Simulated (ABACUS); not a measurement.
# Single-point calculation at one volume of an equation of state, with input and output: WO₃ (part 2 of 2)

Continued. System: WO₃ (4 atoms in the cell). Method: Kohn-Sham DFT of a periodic cell, PBEsol, PseudoDojo NC SR 0.4.1 PBEsol standard, no spin polarisation (ABACUS 3.10.1); cutoff 1142.88 eV, 7×7×7 k-mesh, fermi-dirac of 0.05 eV. The structure derives from a Materials Project entry. It belongs to a series of runs on one base structure; here: volume scaled by 1.0.

Geometry of the input (Å; fractional positions):
```
3.8062  0.0000  0.0000
0.0000  3.8062  0.0000
0.0000  0.0000  3.8062
W  0.0000  0.0000  0.0000
O  0.5000  0.0000  0.0000
O  0.0000  0.5000  0.0000
O  0.0000  0.0000  0.5000
```

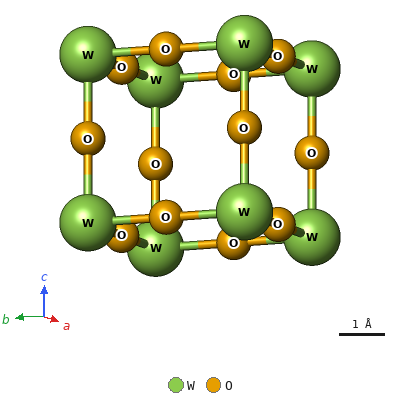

The input geometry (ball-and-stick view of the cell of the calculation, seen at an oblique angle). An atom can appear more than once, as a periodic image.

## Output, continued
```
----------------------------------------------------------
     Energy           Rydberg                 eV
----------------------------------------------------------
 E_KohnSham     -250.7040888560      -3411.0041203400
 E_Harris       -251.9464682705      -3427.9075594551
 E_Fermi        0.5484641669         7.4622378193
----------------------------------------------------------

 PW ALGORITHM --------------- ION=   1  ELEC=   4--------------------------------

 Density error is 0.0384679533424
                          Error Threshold = 0.00028861949619
----------------------------------------------------------
     Energy           Rydberg                 eV
----------------------------------------------------------
 E_KohnSham     -250.7149928054      -3411.1524761828
 E_Harris       -251.3954140568      -3420.4100822420
 E_Fermi        0.4636151048         6.3078071047
----------------------------------------------------------

 PW ALGORITHM --------------- ION=   1  ELEC=   5--------------------------------

 Density error is 0.00367686054489
                          Error Threshold = 0.000120212354195
----------------------------------------------------------
     Energy           Rydberg                 eV
----------------------------------------------------------
 E_KohnSham     -250.7254215651      -3411.2943667379
 E_Harris       -250.4932721803      -3408.1358123169
 E_Fermi        0.4543417945         6.1816372446
----------------------------------------------------------

 PW ALGORITHM --------------- ION=   1  ELEC=   6--------------------------------

 Density error is 0.00064836020879
                          Error Threshold = 1.14901892028e-05
----------------------------------------------------------
     Energy           Rydberg                 eV
----------------------------------------------------------
 E_KohnSham     -250.7253936310      -3411.2939866749
 E_Harris       -250.6159323493      -3409.8046895333
 E_Fermi        0.4559322126         6.2032759928
----------------------------------------------------------

 PW ALGORITHM --------------- ION=   1  ELEC=   7--------------------------------

 Density error is 0.000148455068873
                          Error Threshold = 2.02612565247e-06
----------------------------------------------------------
     Energy           Rydberg                 eV
----------------------------------------------------------
 E_KohnSham     -250.7256289009      -3411.2971876855
 E_Harris       -250.7479394152      -3411.6007378056
 E_Fermi        0.4577304240         6.2277419137
----------------------------------------------------------

 PW ALGORITHM --------------- ION=   1  ELEC=   8--------------------------------

 Density error is 3.49493031644e-05
                          Error Threshold = 4.63922090227e-07
----------------------------------------------------------
     Energy           Rydberg                 eV
----------------------------------------------------------
 E_KohnSham     -250.7256221609      -3411.2970959836
 E_Harris       -250.7328390514      -3411.3952868157
 E_Fermi        0.4576032840         6.2260120855
----------------------------------------------------------

 PW ALGORITHM --------------- ION=   1  ELEC=   9--------------------------------

 Density error is 4.73229136464e-06
                          Error Threshold = 1.09216572389e-07
----------------------------------------------------------
     Energy           Rydberg                 eV
----------------------------------------------------------
 E_KohnSham     -250.7256323899      -3411.2972351553
 E_Harris       -250.7308964684      -3411.3688566181
 E_Fermi        0.4577056803         6.2274052589
----------------------------------------------------------

 PW ALGORITHM --------------- ION=   1  ELEC=  10--------------------------------

 Density error is 2.15695403525e-06
                          Error Threshold = 1.47884105145e-08
----------------------------------------------------------
     Energy           Rydberg                 eV
----------------------------------------------------------
 E_KohnSham     -250.7256318041      -3411.2972271857
 E_Harris       -250.7268306982      -3411.3135389773
 E_Fermi        0.4576315032         6.2263960281
----------------------------------------------------------

 PW ALGORITHM --------------- ION=   1  ELEC=  11--------------------------------

 Density error is 5.49146054109e-08
                          Error Threshold = 6.74048136014e-09
----------------------------------------------------------
     Energy           Rydberg                 eV
----------------------------------------------------------
 E_KohnSham     -250.7256321027      -3411.2972312479
 E_Harris       -250.7238876589      -3411.2734968727
 E_Fermi        0.4575711844         6.2255753482
----------------------------------------------------------

 PW ALGORITHM --------------- ION=   1  ELEC=  12--------------------------------

 Density error is 3.94946198433e-08
                          Error Threshold = 1.71608141909e-10
----------------------------------------------------------
     Energy           Rydberg                 eV
----------------------------------------------------------
 E_KohnSham     -250.7256320982      -3411.2972311877
 E_Harris       -250.7247729818      -3411.2855423093
 E_Fermi        0.4575842864         6.2257536104
----------------------------------------------------------

 PW ALGORITHM --------------- ION=   1  ELEC=  13--------------------------------

 Density error is 1.55118367644e-10
                          Error Threshold = 1.2342068701e-10
----------------------------------------------------------
     Energy           Rydberg                 eV
----------------------------------------------------------
 E_KohnSham     -250.7256321044      -3411.2972312715
 E_KS(sigma->0) -250.7256257822      -3411.2971452543
 E_Harris       -250.7256013789      -3411.2968132300
 E_band         -26.0465061861       -354.3808971237
 E_one_elec     -122.6461735874      -1668.6867986861
 E_Hartree      73.4548585698        999.4046223334
 E_xc           -57.3999469823       -780.9663438573
 E_Ewald        -144.1343574602      -1961.0485390270
 E_entropy(-TS) -0.0000126443        -0.0001720345
 E_descf        0.0000000000         0.0000000000
 E_exx          0.0000000000         0.0000000000
 E_Fermi        0.4575955606         6.2259070041
----------------------------------------------------------

 charge density convergence is achieved
 final etot is -3411.2972313 eV
 EFERMI = 6.2259070041 eV

 STATE ENERGY(eV) AND OCCUPATIONS    NSPIN == 1
 1/5 kpoint (Cartesian) = 0.0000 0.0000 0.0000 (4945 pws)
       1       -68.8511     0.00583090
       2       -33.0447     0.00583090
       3       -33.0447     0.00583090
       4       -33.0447     0.00583090
       5       -12.3864     0.00583090
       6       -11.5717     0.00583090
       7       -11.5717     0.00583090
       8        2.80908     0.00583090
       9        2.80908     0.00583090
      10        2.80908     0.00583090
      11        4.75327     0.00583090
      12        4.75327     0.00583090
      13        4.75327     0.00583090
      14        4.87678     0.00583090
      15        4.87678     0.00583090
      16        4.87678     0.00583090
      17        6.51901    1.65430e-05
      18        6.51901    1.65430e-05
      19        6.51901    1.65430e-05
      20        11.5554    2.98173e-49

 2/5 kpoint (Cartesian) = 0.037533 0.0000 0.0000 (4849 pws)
       1       -68.8510      0.0349854
       2       -33.0589      0.0349854
       3       -33.0440      0.0349854
       4       -33.0440      0.0349854
       5       -12.2912      0.0349854
       6       -11.5676      0.0349854
       7       -11.4216      0.0349854
       8        2.13382      0.0349854
       9        2.77476      0.0349854
      10        2.77476      0.0349854
      11        4.14491      0.0349854
      12        4.14491      0.0349854
      13        4.30422      0.0349854
      14        4.69559      0.0349854
      15        4.83956      0.0349854
      16        4.83956      0.0349854
      17        6.52943    8.06351e-05
      18        7.44855    8.39729e-13
      19        7.44855    8.39729e-13
      20        11.5579    1.70155e-48

 3/5 kpoint (Cartesian) = 0.075065 0.0000 0.0000 (4837 pws)
       1       -68.8507      0.0349854
       2       -33.0908      0.0349854
       3       -33.0425      0.0349854
       4       -33.0425      0.0349854
       5       -12.1564      0.0349854
       6       -11.5582      0.0349854
       7       -10.9407      0.0349854
       8       0.431878      0.0349854
       9        2.62078      0.0349854
      10        2.62078      0.0349854
      11        3.47602      0.0349854
      12        3.47602      0.0349854
      13        3.75172      0.0349854
      14        4.56902      0.0349854
      15        4.84633      0.0349854
      16        4.84633      0.0349854
      17        6.55299    5.03841e-05
      18        8.87914    3.14903e-25
      19        8.87914    3.14903e-25
      20        11.5635    1.52240e-48

 4/5 kpoint (Cartesian) = 0.11260 0.0000 0.0000 (4861 pws)
       1       -68.8505      0.0349854
       2       -33.1161      0.0349854
       3       -33.0413      0.0349854
       4       -33.0413      0.0349854
       5       -12.0962      0.0349854
       6       -11.5507      0.0349854
       7       -10.4150      0.0349854
       8      -0.922160      0.0349854
       9        2.39713      0.0349854
      10        2.39713      0.0349854
      11        3.24972      0.0349854
      12        3.24972      0.0349854
      13        3.50337      0.0349854
      14        4.47043      0.0349854
      15        4.85325      0.0349854
      16        4.85325      0.0349854
      17        6.57203    3.44425e-05
      18        9.88482    5.79402e-34
      19        9.88482    5.79402e-34
      20        11.5679    1.39395e-48

 5/5 kpoint (Cartesian) = 0.037533 0.037533 0.0000 (4853 pws)
       1       -68.8508      0.0699708
       2       -33.0584      0.0699708
       3       -33.0582      0.0699708
       4       -33.0433      0.0699708
       5       -12.1840      0.0699708
       6       -11.4784      0.0699708
       7       -11.3681      0.0699708
       8        2.10920      0.0699708
       9        2.12105      0.0699708
      10        2.74928      0.0699708
      11        3.33933      0.0699708
      12        3.95532      0.0699708
      13        4.38471      0.0699708
      14        4.39666      0.0699708
      15        4.50348      0.0699708
      16        4.86906      0.0699708
      17        7.38438    6.06044e-12
      18        7.52304    3.78561e-13
      19        7.96597    5.38158e-17
      20        12.0236    3.06776e-52

------------------------------------------------------------------------------------------
 TOTAL-FORCE (eV/Angstrom)
------------------------------------------------------------------------------------------
                        W1         0.0000000000         0.0000000000         0.0000000000
                        O1         0.0000000000         0.0000000000         0.0000000000
                        O2         0.0000000000         0.0000000000         0.0000000000
                        O3         0.0000000000         0.0000000000         0.0000000000
------------------------------------------------------------------------------------------

----------------------------------------------------------------
 TOTAL-STRESS (KBAR)
----------------------------------------------------------------
       -21.8251934531         0.0000000000        -0.0000000000
         0.0000000000       -21.8251934531        -0.0000000000
        -0.0000000000        -0.0000000000       -21.8251934531
----------------------------------------------------------------
 TOTAL-PRESSURE: -21.825193 KBAR

 --------------------------------------------
 !FINAL_ETOT_IS -3411.2972312715314729 eV
 --------------------------------------------
```

## Standard output
```
ABACUS v3.10.1

               Atomic-orbital Based Ab-initio Computation at UStc

%%%%%%%%%%%%%%%%%%%%%%%%%%%%%%%%%%%%%%%%%%%%%%%%%%%%%%%%%%%%%%%%%%%%%%%%%%%%%%%%%%%%%%%%%%%%%%%%%%%%%%%%%
 Warning: the number of valence electrons in pseudopotential > 6 for W: [Xe] 4f14 5d4 6s2
 Pseudopotentials with additional electrons can yield (more) accurate outcomes, but may be less efficient.
 If you're confident that your chosen pseudopotential is appropriate, you can safely ignore this warning.
%%%%%%%%%%%%%%%%%%%%%%%%%%%%%%%%%%%%%%%%%%%%%%%%%%%%%%%%%%%%%%%%%%%%%%%%%%%%%%%%%%%%%%%%%%%%%%%%%%%%%%%%%

 UNIFORM GRID DIM        : 45 * 45 * 45
 UNIFORM GRID DIM(BIG)   : 45 * 45 * 45
 ---------------------------------------------------------
 Self-consistent calculations for electrons
 ---------------------------------------------------------
 SPIN    KPOINTS         PROCESSORS  THREADS
 1       20              4           4
 ---------------------------------------------------------
 Use plane wave basis
 ---------------------------------------------------------
 ELEMENT NATOM       XC
 W       1
 O       3
 ---------------------------------------------------------
 Initial plane wave basis and FFT box
 ---------------------------------------------------------
 -------------------------------------------
 SELF-CONSISTENT :
 -------------------------------------------
 START CHARGE      : atomic
 ITER       ETOT/eV          EDIFF/eV         DRHO     TIME/s
 DA1     -3.40068341e+03   0.00000000e+00   1.6148e+00   0.94
 DA2     -3.40010961e+03   5.73794937e-01   4.0306e+00   0.86
 DA3     -3.41100412e+03  -1.08945056e+01   9.2358e-02   0.77
 DA4     -3.41115248e+03  -1.48355843e-01   3.8468e-02   0.80
 DA5     -3.41129437e+03  -1.41890555e-01   3.6769e-03   0.72
 DA6     -3.41129399e+03   3.80063064e-04   6.4836e-04   0.60
 DA7     -3.41129719e+03  -3.20101061e-03   1.4846e-04   0.77
 DA8     -3.41129710e+03   9.17018605e-05   3.4949e-05   0.59
 DA9     -3.41129724e+03  -1.39171702e-04   4.7323e-06   0.77
 DA10    -3.41129723e+03   7.96962618e-06   2.1570e-06   0.62
 DA11    -3.41129723e+03  -4.06223702e-06   5.4915e-08   0.71
 DA12    -3.41129723e+03   6.02153271e-08   3.9495e-08   0.83
 DA13    -3.41129723e+03  -8.38054028e-08   1.5512e-10   0.65
----------------------------------------------------------------
 TOTAL-STRESS (KBAR)
----------------------------------------------------------------
       -21.8251934531         0.0000000000        -0.0000000000
         0.0000000000       -21.8251934531        -0.0000000000
        -0.0000000000        -0.0000000000       -21.8251934531
----------------------------------------------------------------
 TOTAL-PRESSURE: -21.825193 KBAR
```
